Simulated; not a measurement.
```yaml
crystal:
  lattice:
    - [4.31887, 0.00000, 0.00000]
    - [0.00000, 4.31887, 0.00000]
    - [0.00000, 0.00000, 9.91027]
  atoms:
    - { symbol: Co, position: [0.00000, 0.00000, 0.65755] }
    - { symbol: Co, position: [0.50000, 0.50000, 0.15755] }
    - { symbol: Eu, position: [0.00000, 0.00000, 0.99650] }
    - { symbol: Eu, position: [0.50000, 0.50000, 0.49650] }
    - { symbol: Ge, position: [0.00000, 0.00000, 0.42757] }
    - { symbol: Ge, position: [0.50000, 0.50000, 0.92757] }
    - { symbol: Ge, position: [0.00000, 0.50000, 0.25074] }
    - { symbol: Ge, position: [0.50000, 0.00000, 0.75074] }
    - { symbol: Ge, position: [0.50000, 0.00000, 0.25074] }
    - { symbol: Ge, position: [0.00000, 0.50000, 0.75074] }
```

Space group I4mm; a cell that goes back to a database of computed crystals (as listed there, or changed since), not necessarily the ambient phase; no Hubbard U on the f states and no spin–orbit coupling; spin-polarised.

The calculation used DFT PBE, scalar-relativistic, plane waves, PAW.

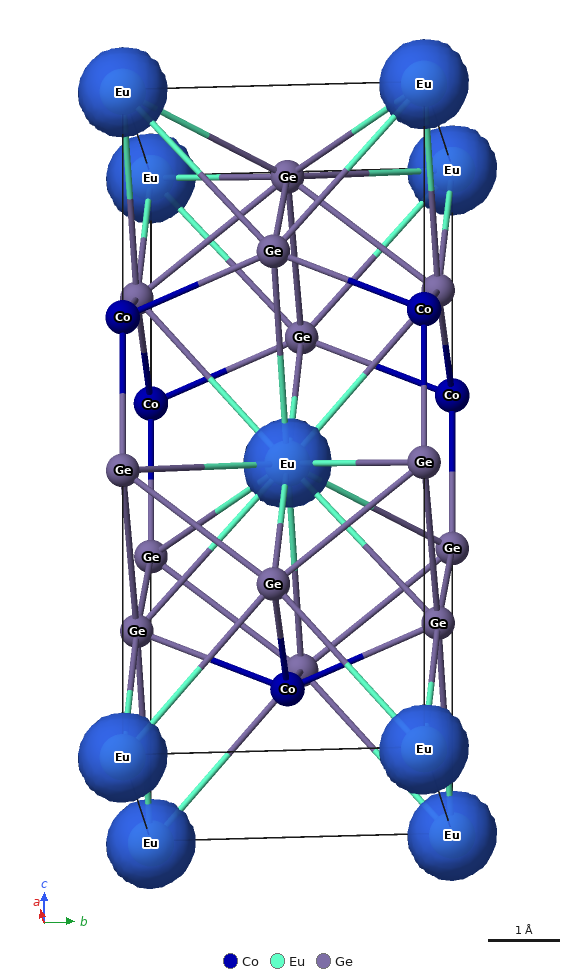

EuCoGe3. Isosurface of the spin density (up minus down) at +1.5 e/Å³ (blue), seen at an oblique angle. Sticks mark near contacts.

The density is the valence pseudo-density of a PAW calculation; it isn't the true density close to the nuclei.

### Where is the spin, and how is it ordered?

The largest spin moments sit on Eu: +6.6 μB (×2) in one cell of 10 atoms, with smaller moments on other sites: Co (up to −0.06 μB): parallel main moments, as the calculation's own cell holds one site of this kind. The cell of the calculation (5 atoms) carries 6.7 μB of net spin moment.

Timing: the PBE cell relaxation behind this (5 atoms in its input) took 2 min of wall time on 8 threads of AMD EPYC 7R43 (Zen 3), with a peak memory of 1.1 GiB. Launch command: `dft run input.yaml --threads 8 --pin off --max-ram 14336MiB --backend cpu --events-out ev --progress --plain --runs-dir out`. The host was shared with other jobs. The program was a development build.
